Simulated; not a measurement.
# Si: a listed cell, distorted in several ways

How do energy, forces, pressure and gap of Si change under random distortions, further strains and shifts, swapped elements, distortions that keep the symmetry, other functionals? Each case is one self-consistent run.

Computed with an electronic-structure code (DFT PBE, scalar-relativistic, plane waves, PAW, unless a step's input says otherwise).

1 further run of the same task is left out (it didn't finish).

## 1. The structure to begin with

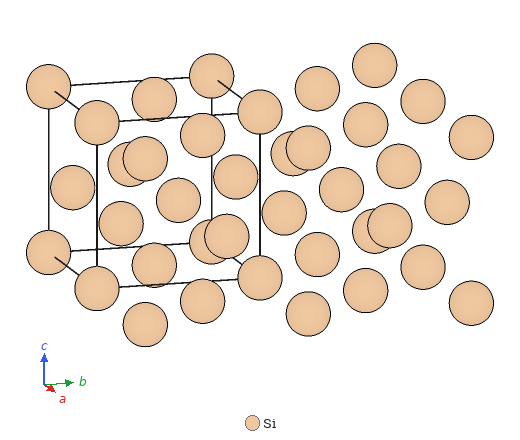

The starting structure, seen slightly off an axis (silicon light orange). 2×2×1 cells are drawn. Atoms on the faces are drawn again on the opposite ones. The cell drawn here is the conventional one.

As a file:

```xyz
1
Lattice="0.0000 1.9108 1.9108 1.9108 0.0000 1.9108 1.9108 1.9108 0.0000" Properties=species:S:1:pos:R:3 pbc="T T T"
Si    0.0000    0.0000    0.0000
```

The structure comes from the Materials Project (structure only).

## 2. A change within the space group

The change: strain xx, yy, zz, yz, xz, xy = -2.5, -2.5, -2.5, +0.0, +0.0, +0.0 %.

input.yaml

```yaml
crystal:
  lattice:
    - [0.0, 1.8622954452, 1.8622954452]
    - [1.8622954452, 0.0, 1.8622954452]
    - [1.8622954452, 1.8622954452, 0.0]
  atoms:
    - { symbol: Si, position: [0.0, 0.0, 0.0] }
basis:
  ecutwfc: 420
kpoints:
  mp_grid: { grid: [18, 18, 18] }
hamiltonian:
  xc: pbe
scf:
  occupations: { method: gaussian, width: 0.1 }
output:
  forces: true
  stress: true
  eigenvalues: true
  populations: true
```

Command:

```
$ dft run input.yaml --threads 1 --pin off --max-ram 1331MiB --backend cpu --events-out ev --progress --plain --runs-dir out
```

The log of the run, shortened:

```text
Warning: RAYON_NUM_THREADS=1 ignored (pool sized by the plan → 1); use --threads N
[...]
Pseudopotentials: kind: paw
Pseudopotential: Si, paw, valence charge 4, recommended cutoff 420 eV (normal), Si.paw
Functional definition: PBE
[...]
Crystal: 1 atoms, lattice volume = 12.917 Å³
Basis set: ecut = 420 eV, 259 PW (Γ), exchange–correlation on 36×36×36 points (8 copies of the dense FFT grid, shifted against one another)
Bands: 6, of which v1, the nominal top of the filled ones, is band 2 counted from 1 (1 counted from 0)
Symmetry: 48 space group operations
Space group: Fm-3m (ITA 225), of the structure as read, at distance tolerance 2.3e-5 Å
k-points: 195 of 5832
[...]
SCF iter   1: F=—  HF=-635.222282 eV  |F-HF|=—  |Δ(HF+E_count)|=         —  Δρ=2.73e-3  dr2=6.53e-4  ethr=1.77e-3  ⟨swp⟩=4.9  Hψ=10879  notcnv=0
[...]
SCF iter   6: F=-635.222281 eV  HF=-635.222281 eV  |F-HF|=1.36e-12  |Δ(HF+E_count)|=  4.87e-10  Δρ=1.81e-7  dr2=3.56e-12  ethr=4.00e-11  ⟨swp⟩=1.6  Hψ=3809  notcnv=0
[...]
SCF converged after 6 iterations
Free energy (F): -635.222281 eV
[...]
E sigma→0 (E₀):  -635.221043 eV
Entropy (-TS):   -0.002475 eV (-2.475 meV/atom)
Fermi energy:    12.453097 eV
[...]
--- Forces (eV/Å), atoms counted from 1 ---
  atom   1  Si    -0.00000000    -0.00000000     0.00000000
[...]
--- Stress (GPa, compression-positive) ---
       12.332675       0.000000      -0.000000
        0.000000      12.332675       0.000000
        0.000000      -0.000000      12.332675
  P = ⅓ Tr σ = 12.3327 GPa (123.327 kbar)
--- Band table (eV; the first three rows and the last of 195) ---
  k-point 0: bands = ["-3.1820", "24.7168", "24.7168", "24.7168", "24.9590", "24.9590"]
[...]
--- Löwdin populations: 1 site ---
  site symbol       q [e]
     0     Si      3.8759
  spilling = 0.031020 (of n_electrons = 4.000000)
```

Wall time 3.2 s (1 thread of an x86-64 CPU, shared host); peak memory 0.3 GiB.

By site:

```tsv
atom	Löwdin electrons
Si1	3.88
```

## 3. Changed: mp_grid.shift [0.5, 0.5, 0.5], xc r2scan, ecutwfc left out

input.yaml

```yaml
crystal:
  lattice:
    - [0.0, 1.8622954452, 1.8622954452]
    - [1.8622954452, 0.0, 1.8622954452]
    - [1.8622954452, 1.8622954452, 0.0]
  atoms:
    - { symbol: Si, position: [0.0, 0.0, 0.0] }
kpoints:
  mp_grid: { grid: [18, 18, 18], shift: [0.5, 0.5, 0.5] }
hamiltonian:
  xc: r2scan
scf:
  occupations: { method: gaussian, width: 0.1 }
output:
  forces: true
  eigenvalues: true
  stress: true
```

Command:

```
$ dft run input.yaml --threads 1 --pin off --max-ram 1331MiB --backend cpu --events-out ev --progress --plain --runs-dir out
```

The log of the run, shortened:

```text
Warning: crystal.symmetry: narrowed to the stabiliser of the k-point mesh — unitary ops 48 → 12; excluded 36 operations that carry a point of the 18×18×18 mesh (shift [0.5, 0.5, 0.5]) off the mesh (the run samples exactly the mesh kpoints.mp_grid names, as under crystal.symmetry.detect: [...]
Warning: RAYON_NUM_THREADS=1 ignored (pool sized by the plan → 1); use --threads N
[...]
[... 1 set-up line as earlier in the session ...]
Pseudopotential: Si, paw, valence charge 4, recommended cutoff 500 eV (meta_gga), Si.paw
Functional definition: r2SCAN
[...]
Crystal: 1 atoms, lattice volume = 12.917 Å³
Basis set: ecut = 500 eV, 331 PW (Γ), exchange–correlation on 80×80×80 points (64 copies of the dense FFT grid, shifted against one another)
Bands: 6, of which v1, the nominal top of the filled ones, is band 2 counted from 1 (1 counted from 0)
Symmetry: 12 space group operations
k-points: 570 of 5832
[...]
SCF iter   1: F=—  HF=-638.310870 eV  |F-HF|=—  |Δ(HF+E_count)|=         —  Δρ=7.74e-3  dr2=7.10e-3  dr2_τ=6.88e-3  ethr=1.77e-3  ⟨swp⟩=5.0  Hψ=32632  notcnv=0
[...]
SCF iter   6: F=-638.319621 eV  HF=-638.319621 eV  |F-HF|=1.28e-8  |Δ(HF+E_count)|=   5.23e-7  Δρ=8.51e-6  dr2=5.97e-9  dr2_τ=4.58e-11  ethr=2.50e-9  ⟨swp⟩=6.3  Hψ=18374  notcnv=0
[...]
SCF converged after 6 iterations
Free energy (F): -638.319621 eV
[...]
E sigma→0 (E₀):  -638.318693 eV
Entropy (-TS):   -0.001855 eV (-1.855 meV/atom)
Fermi energy:    12.489690 eV
[...]
--- Forces (eV/Å), atoms counted from 1 ---
  atom   1  Si     0.00000000     0.00000000    -0.00000000
[...]
--- Stress (GPa, compression-positive) ---
        6.537693       0.800470       0.800470
        0.800470       6.537693       0.800470
        0.800470       0.800470       6.537693
  P = ⅓ Tr σ = 6.5377 GPa (65.377 kbar)
--- Band table (eV; the first three rows and the last of 570) ---
  k-point 0: bands = ["-4.0764", "24.5491", "25.1744", "25.1744", "26.3057", "26.3057"]
[...]
```

It took 12 s on 1 thread of an x86-64 CPU, shared host; peak memory 0.4 GiB.

```tsv
run	ending	energy change	pressure (GPa)	gap (eV)	force (eV/Å)	cycles	time
step 2	converged	-	12.3	0.00	0.00	6	3.2 s
variant	converged	not comparable	6.5	0.00	0.00	6	12 s
```

Total energies don't compare across a change of functional; the pressure goes from 12.3 to 6.5 GPa. The k-point mesh and cutoff changed too. Cost: 12 s against 3.2 s.

## 4. Substitution of an element, cell strained: Si → Ge, first probe

Against the listed cell: Ge takes all sites of Si, and lengths are scaled by 1.049 as a first guess of the size; strain xx, yy, zz, yz, xz, xy = -3.6, -3.6, -3.6, +0.0, +0.0, +0.0 %.

input.yaml

```yaml
crystal:
  lattice:
    - [0.0, 1.9313528609, 1.9313528609]
    - [1.9313528609, 0.0, 1.9313528609]
    - [1.9313528609, 1.9313528609, 0.0]
  atoms:
    - { symbol: Ge, position: [0.0, 0.0, 0.0] }
basis:
  ecutwfc: 420
kpoints:
  mp_grid: { grid: [8, 8, 8] }
hamiltonian:
  xc: pbe
scf:
  occupations: { method: gaussian, width: 0.1 }
output:
  forces: true
  stress: true
  eigenvalues: true
```

Command:

```
$ dft run input.yaml --threads 1 --pin off --max-ram 1331MiB --backend cpu --events-out ev --progress --plain --runs-dir out
```

The log of the run, shortened:

```text
Warning: RAYON_NUM_THREADS=1 ignored (pool sized by the plan → 1); use --threads N
[...]
[... 1 set-up line as earlier in the session ...]
Pseudopotential: Ge, paw, valence charge 14, recommended cutoff 420 eV (normal), Ge.paw
[... 1 set-up line as earlier in the session ...]
[...]
Crystal: 1 atoms, lattice volume = 14.408 Å³
Basis set: ecut = 420 eV, 283 PW (Γ), exchange–correlation on 40×40×40 points (8 copies of the dense FFT grid, shifted against one another)
Bands: 11, of which v1, the nominal top of the filled ones, is band 7 counted from 1 (6 counted from 0)
[... 1 set-up line as earlier in the session ...]
Space group: Fm-3m (ITA 225), of the structure as read, at distance tolerance 2.4e-5 Å
k-points: 29 of 512
[...]
SCF iter   1: F=—  HF=-4294.165982 eV  |F-HF|=—  |Δ(HF+E_count)|=         —  Δρ=2.54e-3  dr2=2.27e-4  ethr=1.77e-3  ⟨swp⟩=4.9  Hψ=1690  notcnv=0
[...]
SCF iter   6: F=-4294.165817 eV  HF=-4294.165817 eV  |F-HF|=1.46e-11  |Δ(HF+E_count)|=   4.22e-9  Δρ=4.11e-7  dr2=8.78e-12  ethr=1.21e-11  ⟨swp⟩=1.7  Hψ=955  notcnv=0
[...]
SCF converged after 6 iterations
Free energy (F): -4294.165817 eV
[...]
E sigma→0 (E₀):  -4294.162559 eV
Entropy (-TS):   -0.006516 eV (-6.516 meV/atom)
Fermi energy:    15.942069 eV
[...]
--- Forces (eV/Å), atoms counted from 1 ---
  atom   1  Ge    -0.00000000     0.00000000     0.00000000
[...]
--- Stress (GPa, compression-positive) ---
       40.717780      -0.000000       0.000000
       -0.000000      40.717780      -0.000000
        0.000000       0.000000      40.717780
  P = ⅓ Tr σ = 40.7178 GPa (407.178 kbar)
--- Band table (eV; the first three rows and the last of 29) ---
  k-point 0: bands = ["-9.1577", "-9.1577", "-9.1577", "-9.0447", "-9.0447", "-0.0186", "27.7033", "27.7033", "27.7033", "31.6469", "31.6469"]
[...]
```

It took 1.2 s on 1 thread of an x86-64 CPU, shared host; peak memory 0.28 GiB.

## 5. One element swapped, cell strained: Si → Ge

input.yaml: that of step 4 with these lines changed.

```diff
@@ -10,3 +10,3 @@
 kpoints:
-  mp_grid: { grid: [8, 8, 8] }
+  mp_grid: { grid: [18, 18, 18] }
 hamiltonian:
```

Command:

```
$ dft run input.yaml --threads 1 --pin off --max-ram 1331MiB --backend cpu --events-out ev --progress --plain --runs-dir out
```

The log of the run, shortened:

```text
Warning: RAYON_NUM_THREADS=1 ignored (pool sized by the plan → 1); use --threads N
[...]
[... 3 set-up lines as earlier in the session ...]
[...]
Crystal: 1 atoms, lattice volume = 14.408 Å³
Basis set: ecut = 420 eV, 283 PW (Γ), exchange–correlation on 40×40×40 points (8 copies of the dense FFT grid, shifted against one another)
Bands: 11, of which v1, the nominal top of the filled ones, is band 7 counted from 1 (6 counted from 0)
[... 2 set-up lines as earlier in the session ...]
k-points: 195 of 5832
[...]
SCF iter   1: F=—  HF=-4294.197801 eV  |F-HF|=—  |Δ(HF+E_count)|=         —  Δρ=1.50e-3  dr2=2.20e-4  ethr=1.77e-3  ⟨swp⟩=5.0  Hψ=11361  notcnv=0
[...]
SCF iter   6: F=-4294.197670 eV  HF=-4294.197670 eV  |F-HF|=6.44e-9  |Δ(HF+E_count)|=   2.64e-8  Δρ=6.65e-6  dr2=2.99e-9  ethr=2.06e-10  ⟨swp⟩=2.2  Hψ=7018  notcnv=0
[...]
SCF converged after 6 iterations
Free energy (F): -4294.197670 eV
[...]
E sigma→0 (E₀):  -4294.196479 eV
Entropy (-TS):   -0.002382 eV (-2.382 meV/atom)
Fermi energy:    15.873095 eV
[...]
--- Forces (eV/Å), atoms counted from 1 ---
  atom   1  Ge    -0.00000000     0.00000000     0.00000000
[...]
--- Stress (GPa, compression-positive) ---
       37.513388      -0.000000       0.000000
       -0.000000      37.513388      -0.000000
       -0.000000       0.000000      37.513388
  P = ⅓ Tr σ = 37.5134 GPa (375.134 kbar)
--- Band table (eV; the first three rows and the last of 195) ---
  k-point 0: bands = ["-9.2009", "-9.2009", "-9.2009", "-9.0879", "-9.0879", "-0.0267", "27.6915", "27.6915", "27.6915", "31.6384", "31.6384"]
[...]
```

It took 3.8 s on 1 thread of an x86-64 CPU, shared host; peak memory 0.33 GiB.

## 6. Changed: ecutrho_ratio 9, occupations.method tetrahedron_uncorrected, width left out

input.yaml: that of step 5 with these lines changed.

```diff
@@ -9,2 +9,3 @@
   ecutwfc: 420
+  ecutrho_ratio: 9
 kpoints:
@@ -14,6 +15,6 @@
 scf:
-  occupations: { method: gaussian, width: 0.1 }
+  occupations: { method: tetrahedron_uncorrected }
 output:
   forces: true
+  eigenvalues: true
   stress: true
-  eigenvalues: true
```

Command:

```
$ dft run input.yaml --threads 1 --pin off --max-ram 1331MiB --backend cpu --events-out ev --progress --plain --runs-dir out
```

The log of the run, shortened:

```text
Warning: RAYON_NUM_THREADS=1 ignored (pool sized by the plan → 1); use --threads N
[...]
[... 3 set-up lines as earlier in the session ...]
[...]
Crystal: 1 atoms, lattice volume = 14.408 Å³
Basis set: ecut = 420 eV, 283 PW (Γ), exchange–correlation on 60×60×60 points (8 copies of the dense FFT grid, shifted against one another)
Bands: 11, of which v1, the nominal top of the filled ones, is band 7 counted from 1 (6 counted from 0)
[... 2 set-up lines as earlier in the session ...]
k-points: 195 of 5832
[...]
SCF iter   1: F=—  HF=-4294.108007 eV  |F-HF|=—  |Δ(HF+E_count)|=         —  Δρ=1.39e-3  dr2=1.10e-4  ethr=1.77e-3  ⟨swp⟩=5.9  Hψ=11926  notcnv=0
[...]
SCF iter   6: F=-4294.107901 eV  HF=-4294.107901 eV  |F-HF|=4.08e-8  |Δ(HF+E_count)|=   9.96e-8  Δρ=1.64e-5  dr2=1.76e-8  ethr=7.14e-10  ⟨swp⟩=3.4  Hψ=6134  notcnv=0
[...]
SCF converged after 6 iterations
Free energy (F): -4294.107901 eV
[...]
E sigma→0 (E₀):  -4294.107901 eV
Entropy (-TS):   -0.000008 eV (-0.008 meV/atom)
Fermi energy:    15.899955 eV
[...]
--- Forces (eV/Å), atoms counted from 1 ---
  atom   1  Ge     0.00000000    -0.00000000     0.00000000
[...]
--- Stress (GPa, compression-positive) ---
       38.889944       0.000000      -0.000000
        0.000000      38.889944       0.000000
       -0.000000       0.000000      38.889944
  P = ⅓ Tr σ = 38.8899 GPa (388.899 kbar)
--- Band table (eV; the first three rows and the last of 195) ---
  k-point 0: bands = ["-9.1872", "-9.1872", "-9.1872", "-9.0746", "-9.0746", "-0.0241", "27.6951", "27.6951", "27.6951", "31.6410", "31.6410"]
[...]
```

It took 4.1 s on 1 thread of an x86-64 CPU, shared host; peak memory 0.33 GiB.

```tsv
run	ending	energy change	pressure (GPa)	gap (eV)	force (eV/Å)	cycles	time
step 5	converged	0	37.5	0.00	0.00	6	3.8 s
variant	converged	+88.6 meV/atom (σ→0)	38.9	0.00	0.00	6	4.1 s
```

Changing the numerical grids and smearing moves the energy by +88.6 meV/atom (σ→0 values), and the pressure goes from 37.5 to 38.9 GPa.

(Continued in part 2 of 2.)
